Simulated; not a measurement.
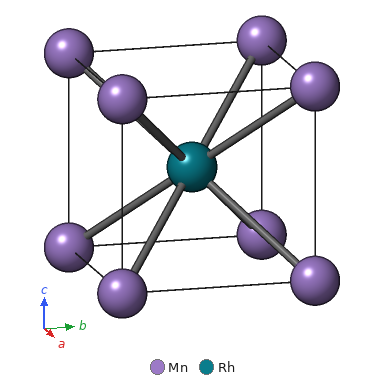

System: MnRh, space group Pm-3m (No. 221). The picture shows the cell.

The given structure:
```yaml
crystal:
  lattice:
    - [3.04400, 0.00000, 0.00000]
    - [0.00000, 3.04400, 0.00000]
    - [0.00000, 0.00000, 3.04400]
  atoms:
    - { symbol: Mn, position: [0.00000, 0.00000, 0.00000] }
    - { symbol: Rh, position: [0.50000, 0.50000, 0.50000] }
```

Calculation: several magnetic starts of one crystal ranked at fixed atoms, signs over the magnetic atoms (u up, d down), a propagation vector with a half doubling the cell with reversed moments; plane-wave DFT of a periodic cell. Level: PBE.

- cell charge: 0 e
- exact exchange fraction: 0
- potentials: PAW default
- wave cutoff: 420 eV
- k mesh: 14x14x14
- occupation rule: Gaussian
- occupation width: 0.1 eV

The k mesh is that of the cell as given; doubled cells use half as many points along the doubled vectors; key: 1 = non-magnetic; 2 = ferromagnetic; 3 = parallel large; 4 = antiferromagnetic doubled q=(0 0 1/2); 5 = antiferromagnetic doubled q=(0 1/2 1/2); 6 = antiferromagnetic doubled q=(1/2 1/2 1/2); 7 = parallel small.

Predict the energy above the lowest of each magnetic start.

Among these starts the lowest are no. 2, no. 3 and no. 7, which are equal within what the calculation resolves; the next, no. 5, is 6 meV/atom higher.

| magnetic start | energy above the lowest (meV/atom) | largest site moment (μB) | final order |
| --- | --- | --- | --- |
| no. 1 | 646 | 0.000 | non-magnetic |
| no. 2 | 0 | 3.479 | ferromagnetic |
| no. 3 | 0 | 3.479 | ferromagnetic |
| no. 4 | 53 | 3.566 | antiferromagnetic |
| no. 5 | 6 | 3.572 | antiferromagnetic |
| no. 6 | 40 | 3.541 | antiferromagnetic |
| no. 7 | 0 | 3.479 | ferromagnetic |

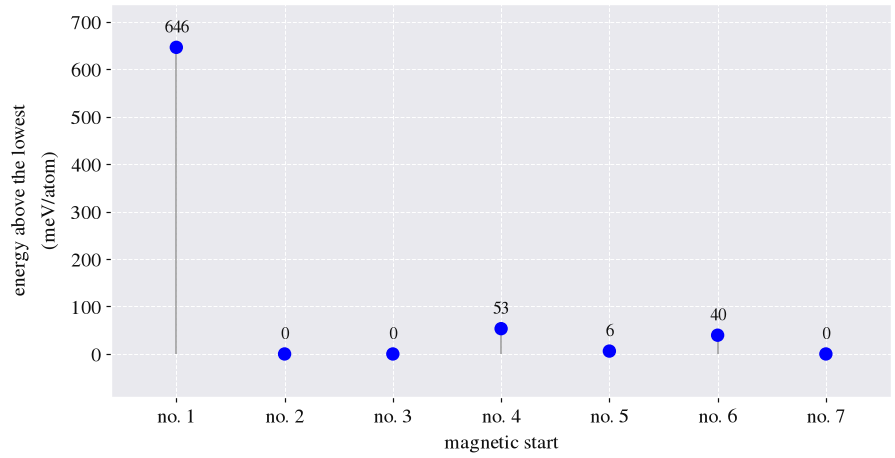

Run times: 7 timed runs behind this (PBE single point; inputs of 2 to 4 atoms) needed 2.6 to 45 s of wall time each (median 14 s), on one thread of Arm Neoverse V2. Launch command: `dft run input.yaml --threads 1 --pin off --max-ram 2560MiB --backend cpu --events-out ev --progress --plain --runs-dir out`. The hosts were shared with other jobs. The program was a development build.
